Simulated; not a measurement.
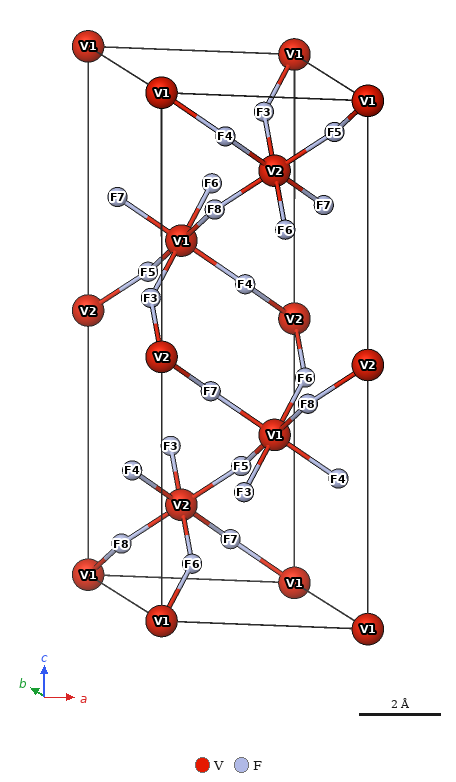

The structure (ball-and-stick view of the cell 3 times as large as that of the calculation, set on its symmetry axes, seen slightly off an axis; atoms are numbered from 1 in the order of the input).

Density-of-states calculation of VF3 (part 1 of 2)

- system: VF3 (R-3c, 8 atoms in the cell)
- method: DFT with r2SCAN, PAW plane waves, spin-polarised

The structure derives from an entry of the Crystallography Open Database. It belongs to a series of runs on one base structure; here: another self-consistent electronic state. Figures and captions count atoms from 1; the log counts them from 0 in places.

### Input file
```yaml
crystal:
  lattice:
    - [2.60175884, 1.50212305, 4.51011471]
    - [-2.60175884, 1.50212305, 4.51011471]
    - [0.0, -3.00425616, 4.51011471]
  atoms:
    - { symbol: V, position: [0.0, 0.0, 0.0], spin: 2.0 }
    - { symbol: V, position: [0.5, 0.5, 0.5], spin: -2.0 }
    - { symbol: F, position: [0.6501, 0.8499, 0.25] }
    - { symbol: F, position: [0.25, 0.6501, 0.8499] }
    - { symbol: F, position: [0.8499, 0.25, 0.6501] }
    - { symbol: F, position: [0.3499, 0.1501, 0.75] }
    - { symbol: F, position: [0.75, 0.3499, 0.1501] }
    - { symbol: F, position: [0.1501, 0.75, 0.3499] }
kpoints:
  mp_grid: { grid: [5, 5, 5], shift: [0, 0, 0] }
magnetization:
  spin_polarized: true
scf:
  occupations: { method: fermi_dirac }
  lower_state_search: "off"
  max_iter: 200
hamiltonian:
  pseudopotentials: { kind: paw }
  xc: r2scan
basis:
  ecutwfc: 500
  fft_grid_basis: typed
output:
  forces: true
  stress: true
  eigenvalues: true
  bader: true
  populations: true
  elf: true
  write_potential: true
  volumetric_format: npy
  dos:
    e_range: [-12, 8]
    de: 0.05
    projected: { site_lists: { F: [F], V: [V] } }
  write_density: true
checkpoint:
  read: saved_state
```

Machine: 2 threads of an x86-64 CPU, shared host.

Launched with:
```bash
dft run input.yaml --threads 2 --pin off --max-ram 5120MiB --backend cpu --events-out ev --progress --plain --runs-dir out
```

### What the program printed
```
Warning: crystal.lattice misses the space group found at crystal.symmetry.tolerance 1.0e-5 in a digit that the deck types, which is why this is a warning: making the lattice exact moves one of its numbers by a whole unit of that number's last typed decimal, or more. The operation that it misses by the most changes a squared length by the fraction 1.32e-6. The run uses the lattice that is a stretch of the typed one, with no rotation, onto the one that keeps every operation to a double's rounding (on a very oblique basis the stretch itself rounds by more); the deck's lattice vector that moved farthest moved by 2.22e-6 Å. To run the lattice as typed, set crystal.symmetry.tolerance under 1.31e-6, the least fraction by which an operation that the lattice misses changes a squared length (the same key also sets how far an atom may lie from its image, so lowering it can lose operations that the atoms keep only within it), or set crystal.symmetry.detect: false (a key that needs symmetry detection or time reversal refuses this as the deck is read). crystal.lattice made exact, in Å and degrees: [[2.6017590449820247, 1.502124608320211, 4.510115268426858], [-2.6017590449820247, 1.502124608320211, 4.510115268426858], [0.0, -3.0042542466402242, 4.510113593149088]]. Pasted over the deck's crystal.lattice, beside positions in fractional coordinates, it runs the same cell (given as lengths and angles, that cell in the form's own orientation, a rigid turn of the misfit's size from the one run here, for which a checkpoint.post_process_only pass over this run's state can be refused: where this run relaxes nothing, give such a pass this deck's own crystal.lattice, as typed; behind a relaxation, as crystal.lattice, the state's own cell, identity.cell in its checkpoint.json), and a matrix so pasted ends this notice, except on a very skew basis of the lattice, where the rounding of the pasted numbers themselves can read as a misfit: the cell is then moved again, and that move is told again. The lattice as run is in this notice's lattice.as_run_ang field (Run.prep()["deck_notices"] in Python, the deck_notice line of an events file, deck_notices of dft run --dry-run=json, or deck_notices in record.json in the deck's checkpoint.write directory).
Engine: dft, x86_64-unknown-linux-gnu
Pseudopotentials: kind: paw
Pseudopotential: V, paw, valence charge 13, recommended cutoff 500 eV (meta_gga), V.paw
Pseudopotential: F, paw, valence charge 7, recommended cutoff 500 eV (meta_gga), F.paw
Functional definition: r2SCAN
  parameter k0 = 0.174
  parameter k1 = 0.065
  parameter a1 = 4.9479
  exchange = r2scan_x(k0 = k0, k1 = k1, a1 = a1)
  correlation = r2scan_c
Crystal: 8 atoms, lattice volume = 105.758 Å³
Basis set: ecut = 500 eV, 2711 PW (Γ), exchange–correlation on 160×160×160 points (64 copies of the dense FFT grid, shifted against one another)
Bands: 44, of which v1, the nominal top of the filled ones, is band 34 counted from 1 (33 counted from 0)
Symmetry: 6 space group operations
Space group: R-3 (ITA 148), of the structure as read, at distance tolerance 4.7e-5 Å
Magnetic group: BNS 167.107 (UNI 1337), of the structure as read, at distance tolerance 4.7e-5 Å
k-points: 23 of 125
Non-local potential: V, projectors of the file, l = 0: 3, l = 1: 2, l = 2: 3, l = 3: 1
Non-local potential: F, projectors of the file, l = 0: 2, l = 1: 2, l = 2: 1
PAW form: soft (Blöchl's): semilocal exchange-correlation on the pseudo side does not see the compensation charge
PAW frozen core: V, regenerated for the run's functional (the file was generated under x = pbe(κ = 0.804, μ = 0.2195149727645171), c = pbe(β = 0.06672455060314922))
PAW frozen core: F, regenerated for the run's functional (the file was generated under x = pbe(κ = 0.804, μ = 0.2195149727645171), c = pbe(β = 0.06672455060314922))
PAW one-centre angular grid: V, 590 points (default); XC on 160 Gauss nodes
PAW one-centre angular grid: F, 302 points (default); XC on 160 Gauss nodes
Initial density: read from a saved state, or passed on in memory by an earlier SCF of this step, an earlier step, the calling program or the single point that the run made first
Starting moments: Σ|m| = 4 μB on 2 of 8 sites; this step starts from the density that it was given
Initial wavefunctions: pseudopotential atomic-orbital guess
Functional: x = r2scan, c = r2scan; τ floored in thin density (d = 2e-4 eV/Å³)
iter 1 solved again at ethr=2.37e-5 eV; its pass at ethr=3.10e-3 eV (dr2=1.61e-2 eV) is discarded
SCF iter   1: F=-10701.416660 eV  HF=-10700.947631 eV  |F-HF|=4.69e-1  |Δ(HF+E_count)|=         —  Δρ=8.74e-3 (↑8.74e-3 ↓8.74e-3)  dr2=1.63e-2  dr2_τ=1.33e-2  dr2_m=1.61e-2  M=-0.000 μB ∫|m|=3.924 μB  β_m=1.00  ethr=2.37e-5  ⟨swp⟩=1.5  Hψ=10336  notcnv=0
preconditioner: auto → Resta (q_TF=auto, 2.535 Å⁻¹)  ε∞=4.5  [insulator: Δε(μ)=0.893 eV  Ē_g=13.910 eV  σ=0.100 eV  W_gap=0.96  n_scr=26 (ndim 8)  ℏωp=26.0 eV  f_vac=0.221  D(μ)=0.16/eV (n_scr^D=0)  ε∞_Penn≈4.5]
spin=Collinear: Resta preconditioning applied to the charge; magnetization (m = ρ↑ − ρ↓) channel mixes plain (no charge-response kernel on spin).
SCF iter   2: F=-10701.434905 eV  HF=-10701.275964 eV  |F-HF|=1.59e-1  |Δ(HF+E_count)|=   3.28e-1  Δρ=5.51e-3 (↑5.51e-3 ↓5.51e-3)  dr2=8.39e-3  dr2_τ=1.50e-2  dr2_m=2.99e-4  M=0.000 μB ∫|m|=3.923 μB  β_m=1.00  ethr=2.37e-5  ⟨swp⟩=2.6  Hψ=4383  notcnv=0  defer=2  κ⁻¹=1.0e0(r=1)
SCF iter   3: F=-10701.439686 eV  HF=-10701.432813 eV  |F-HF|=6.87e-3  |Δ(HF+E_count)|=   1.57e-1  Δρ=1.45e-3 (↑1.44e-3 ↓1.45e-3)  dr2=6.59e-4  dr2_τ=5.62e-4  dr2_m=2.06e-5  M=0.000 μB ∫|m|=3.923 μB  β_m=0.30  ethr=1.23e-5  ⟨swp⟩=2.2  Hψ=4223  notcnv=0  defer=2  κ⁻¹=1.5e-1(r=2)
SCF iter   4: F=-10701.440092 eV  HF=-10701.439868 eV  |F-HF|=2.24e-4  |Δ(HF+E_count)|=   7.05e-3  Δρ=3.01e-4 (↑3.01e-4 ↓2.94e-4)  dr2=7.02e-5  dr2_τ=1.55e-5  dr2_m=1.60e-5  M=0.000 μB ∫|m|=3.923 μB  β_m=1.00  ethr=9.68e-7  ⟨swp⟩=2.0  Hψ=4208  notcnv=0  defer=2  κ⁻¹=3.8e-3(r=3)
SCF iter   5: F=-10701.440131 eV  HF=-10701.440113 eV  |F-HF|=1.77e-5  |Δ(HF+E_count)|=   2.45e-4  Δρ=1.02e-4 (↑1.02e-4 ↓1.00e-4)  dr2=1.13e-5  dr2_τ=1.67e-6  dr2_m=5.33e-7  M=-0.000 μB ∫|m|=3.923 μB  β_m=0.30  ethr=1.03e-7  ⟨swp⟩=2.6  Hψ=3583  notcnv=0  defer=2
Mixer restart at iter 5: flushing history
spin-set hold released at iteration 5 (settled: charge residual and site-moment steps within their bounds): the magnetisation degrees of freedom join the quasi-Newton model from the next iteration; the mixer history was flushed
SCF iter   6: F=-10701.440134 eV  HF=-10701.440123 eV  |F-HF|=1.11e-5  |Δ(HF+E_count)|=   1.03e-5  Δρ=7.06e-5 (↑7.06e-5 ↓6.92e-5)  dr2=4.10e-6  dr2_τ=7.58e-7  dr2_m=3.11e-7  M=-0.000 μB ∫|m|=3.923 μB  β_m=0.30  ethr=1.66e-8  ⟨swp⟩=1.0  Hψ=2020  notcnv=0  defer=2  κ⁻¹=1.0e0(r=1)
SCF iter   7: F=-10701.440136 eV  HF=-10701.440133 eV  |F-HF|=2.85e-6  |Δ(HF+E_count)|=   9.74e-6  Δρ=3.29e-5 (↑3.29e-5 ↓3.23e-5)  dr2=7.49e-7  dr2_τ=1.62e-7  dr2_m=1.14e-7  M=0.000 μB ∫|m|=3.923 μB  β_m=0.30  ethr=6.03e-9  ⟨swp⟩=3.0  Hψ=3708  notcnv=0  defer=2  κ⁻¹=6.6e-2(r=2)
iter 8 did not close the SCF: its close was put off for a magnetic moment that had not settled (scf_convergence_deferred on its scf_iter line)
SCF iter   8: F=-10701.440136 eV  HF=-10701.440136 eV  |F-HF|=3.23e-7  |Δ(HF+E_count)|=   2.93e-6  Δρ=1.13e-5 (↑1.13e-5 ↓1.13e-5)  dr2=9.10e-8  dr2_τ=1.07e-8  dr2_m=3.98e-8  M=0.000 μB ∫|m|=3.923 μB  β_m=0.30  ethr=1.47e-10  ⟨swp⟩=5.5  Hψ=11577  notcnv=0  κ⁻¹=1.7e-2(r=3)
iter 9 did not close the SCF: its close was put off for a magnetic moment that had not settled (scf_convergence_deferred on its scf_iter line)
SCF iter   9: F=-10701.440136 eV  HF=-10701.440136 eV  |F-HF|=6.73e-8  |Δ(HF+E_count)|=   3.44e-7  Δρ=6.73e-6 (↑6.63e-6 ↓6.73e-6)  dr2=2.58e-8  dr2_τ=1.58e-9  dr2_m=1.90e-8  M=-0.000 μB ∫|m|=3.923 μB  β_m=0.30  ethr=1.34e-10  ⟨swp⟩=5.0  Hψ=10679  notcnv=0  κ⁻¹=6.5e-4(r=4)
SCF iter  10: F=-10701.440136 eV  HF=-10701.440136 eV  |F-HF|=7.53e-9  |Δ(HF+E_count)|=   1.10e-7  Δρ=2.18e-6 (↑2.16e-6 ↓2.18e-6)  dr2=2.39e-9  dr2_τ=2.62e-10  dr2_m=1.99e-9  M=0.000 μB ∫|m|=3.923 μB  ethr=3.79e-11  ⟨swp⟩=5.0  Hψ=10071  notcnv=0
SCF 1 converged in 10 iterations: F = -10701.440136 eV  dr2 = 2.39e-9
  greatest PAW one-centre occupation: 1.002 electrons in one spin orbital (limit 2), on the V atom at site 1 (counted from 0), in its partial waves of l = 1
```

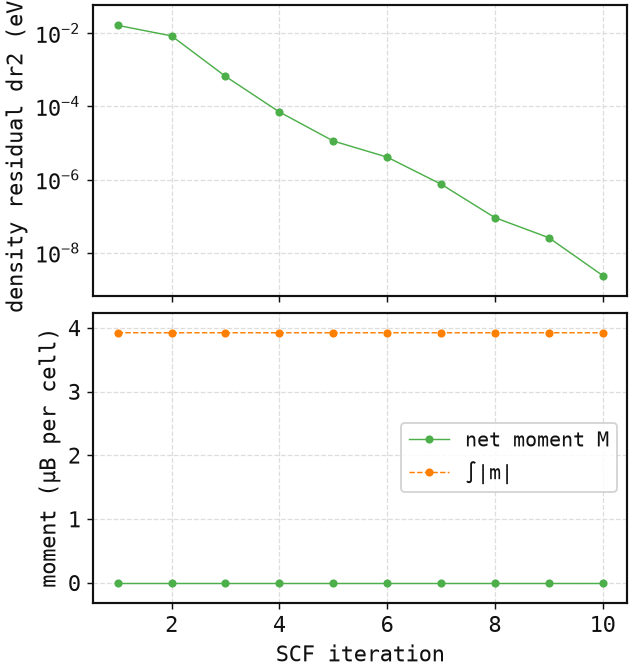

Convergence of the self-consistent field: density residual dr2 and magnetic moment against the SCF iteration. The residual falls at every step. The net moment stays at 0.0 μB per cell.

```
this state was not tested for a lower state beside it, because the mixer in use, unlike msr1, does not test its closes by its own steps (another_mixer; see scf.mixing.algorithm and scf.lower_state_search)
SCF converged after 10 iterations
Magnetization: 0.0000 μB (34.0000 up, 34.0000 down)
Absolute magnetization: 3.9188 μB (∫|ρ↑−ρ↓|, with the PAW one-centre terms)
Spin contamination: 1.9715 ħ² per cell (⟨S²⟩ above its minimum at these occupations)
Per-site moments (μB) at R_I (Å): [(1.5193065118818947, 0.8038913875393554), (-1.5193064754984005, 0.8038913875393554), (-2.092682737000663e-9, 0.8038913875393554), (-2.0926826183509984e-9, 0.8038913875393554), (-2.092682801825782e-9, 0.8038913875393555), (-2.092682703121231e-9, 0.8038913875393554), (-2.0926827448096086e-9, 0.8038913875393555), (-2.0926827337238036e-9, 0.8038913875393555)]
Free energy (F): -10701.440136 eV
Harris-Foulkes:  -10701.440136 eV  (|F-HF|=7.53e-9)
Internal energy: -10701.429566 eV  (E = F + TS)
E sigma→0 (E₀):  -10701.434851 eV
Entropy (-TS):   -0.010571 eV (-1.321 meV/atom)
Fermi energy:    4.951178 eV
```

Timing: the run behind this (8 atoms in its input) took 30 s on 2 threads (processor not recorded). The program was a development build.
